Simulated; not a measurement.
A series of calculations on MnBr2

## 1. Relaxation

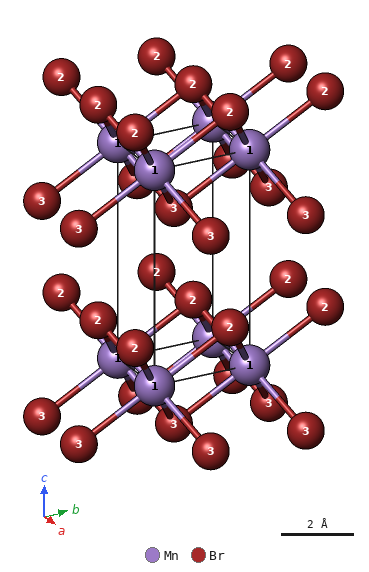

Starting structure of solid MnBr₂ (set up in P-3m1). Style: ball-and-stick. Shown: the cell of the calculation, slightly off an axis.

All numbers below come from DFT r2SCAN, scalar-relativistic, plane waves, PAW.

Input
```yaml
crystal:
  lattice:
    - [3.8200012807, 0.0, 0.0]
    - [-1.9100006403, 3.3082181515, 0.0]
    - [0.0, 0.0, 6.19]
  atoms:
    - { symbol: Mn, position: [0.0, 0.0, 0.0], spin: 4.97 }
    - { symbol: Br, position: [0.3333333333, 0.6666666667, 0.25] }
    - { symbol: Br, position: [0.6666666667, 0.3333333333, 0.75] }
basis:
  ecutwfc: 500
kpoints:
  mp_grid: { grid: [6, 6, 4] }
hamiltonian:
  xc: r2scan
scf:
  occupations: { method: gaussian, width: 0.02 }
output:
  forces: true
  stress: true
  eigenvalues: true
  populations: true
magnetization:
  spin_polarized: true
relax:
  adjacent_minimum: "off"
  f_tol: 0.005
  max_steps: 80
  cell: { stress_tol: 0.05 }
```

Run as
```bash
dft run input.yaml --threads 1 --pin off --max-ram 2560MiB --backend cpu --events-out ev --progress --plain --runs-dir out
```

Predict the outcome.

The energy falls by 30.1 meV per cell of the calculation in 4 accepted moves (6 points after the start). Largest force component: 0.24 eV/Å at the start, 0.0032 eV/Å at the end. The pressure goes from 0.59 to 0.00 GPa. The line search rejected the trial step at point 1 of the run, counted from 0. The SCF was repeated once at an unchanged geometry on a basis and grid sized afresh for the cell, which shifted the energy by 2.1 meV per cell of the calculation at most. The largest moves relative to the cell, 0.12 Å, are those of Br2 and Br3. Br2 goes along −c. Mn stays in place. Cell: a = b 3.820 → 3.870 Å (+1.3 %), c 6.190 → 6.505 Å (+5.1 %). Volume +7.8 %. The space group stays P-3m1 (No. 164).

After the run, drawn alike:

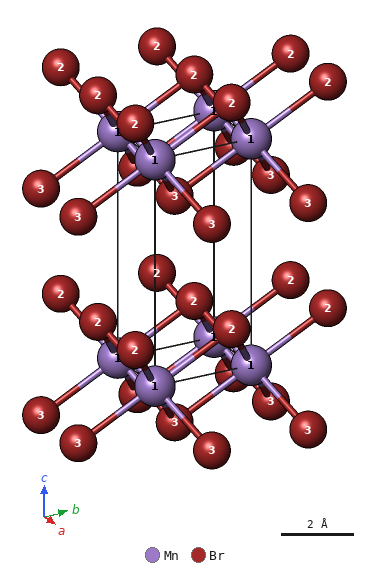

Limits of the set-up: layers or molecules are held without a dispersion correction, so any spacing between them is unreliable.

## 2. Relaxation

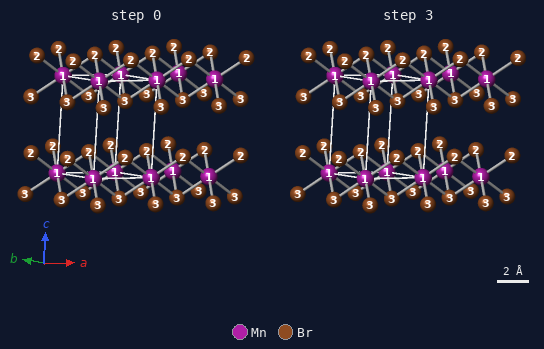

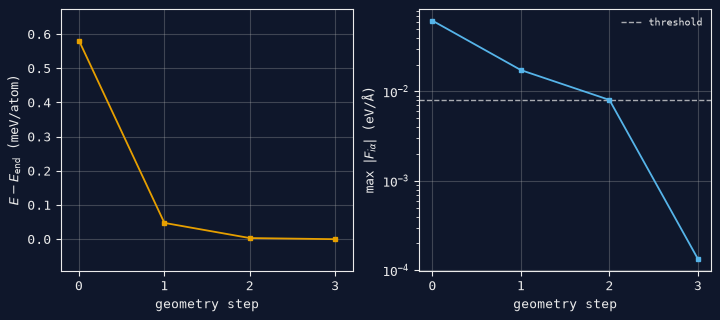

First and last geometry of a relaxation of a crystal of MnBr2 (set up in P-1), with the history of the run. A ball-and-stick model of the cell of the calculation, repeated 2 × 1 × 1 with one cell outlined, seen from a free direction.

Case: shear of c along a, cell held, atoms relaxed: +6.0 %.

Level of theory: DFT r2SCAN, scalar-relativistic, plane waves, PAW.

Input file:
```yaml
crystal:
  lattice:
    - [3.8696684849, 0.0, 0.0]
    - [-1.9348342424, 3.3512312121, 0.0]
    - [0.3903247125, 0.0, 6.5054118757]
  atoms:
    - { symbol: Mn, position: [0.0, 0.0, 0.0], spin: 4.98 }
    - { symbol: Br, position: [0.3191316387, 0.6669282141, 0.2315980685] }
    - { symbol: Br, position: [0.6808683613, 0.3330717859, 0.7684019315] }
basis:
  ecutwfc: 500
kpoints:
  mp_grid: { grid: [6, 6, 4] }
hamiltonian:
  xc: r2scan
scf:
  occupations: { method: gaussian, width: 0.02 }
output:
  forces: true
  stress: true
  eigenvalues: true
  populations: true
magnetization:
  spin_polarized: true
relax:
  adjacent_minimum: "off"
  f_tol: 0.008
  max_steps: 40
```

Launched with:
```bash
dft run input.yaml --threads 1 --pin off --max-ram 2560MiB --backend cpu --events-out ev --progress --plain --runs-dir out
```

**Read the history and describe the run.**

It converged. The largest moves, 0.028 Å, are those of Br2 and Br3. Br3 goes along +a. Mn stays in place. The cell doesn't change. Some distances before and after: Mn1–Br2 2.720 → 2.699 Å, Mn1–Br2 (another image) 2.669 → 2.689 Å. The space group stays P-1 (No. 2). Over 3 geometry steps the energy falls by 0.6 meV per atom. The largest force component goes from 0.062 to 0.00013 eV/Å. The run took 2.8 min on 1 thread of Arm Neoverse V2, on a shared host, peak memory 0.85 GiB.

Limits of the set-up: layers or molecules are held without a dispersion correction, so any spacing between them is unreliable.

## 3. A change

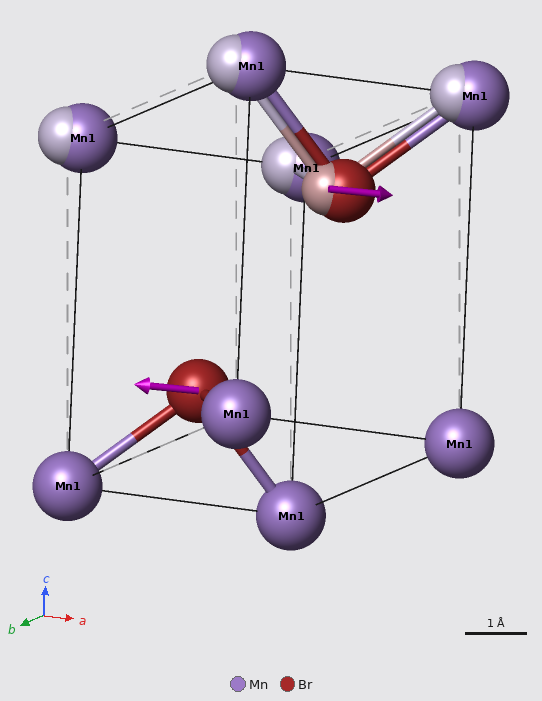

Crystalline MnBr2 (set up in P-3m1), drawn pale, and a changed version of it, drawn solid. The purple arrows show how the atoms are displaced (without the part that the change of the cell carries along), magnified 20 times. A ball-and-stick model of the cell of the calculation, seen from a free direction.

Theory: DFT r2SCAN, scalar-relativistic, plane waves, PAW. Set-up: plane-wave cutoff 500 eV; k-point mesh 6 × 6 × 4; occupations gaussian; smearing width 0.02 eV; collinear spin.

**What was done to the structure, and with what result?**

Shear of c along a, +4.0 %, is applied. The cell is then held and the atoms relaxed. The energy changes by less than 1 meV per atom. The absolute magnetisation stays at 5.00 μB per cell. The drawn cell changes at constant volume: a = b unchanged at 3.870 Å, c 6.505 → 6.511 Å (+0.1 %), α 90.0° → 91.1°, β 90.0° → 87.7°. The largest moves relative to the cell, 0.056 Å, are those of Br atoms. Mn stays in place. Near-neighbour distances before and after: Br–Mn 2.695 → 2.691 to 2.698 Å. The space group (tolerance 0.01 Å) goes from P-3m1 (No. 164) to P-1 (No. 2).

Limits of the set-up: layers or molecules are held without a dispersion correction, so any spacing between them is unreliable.
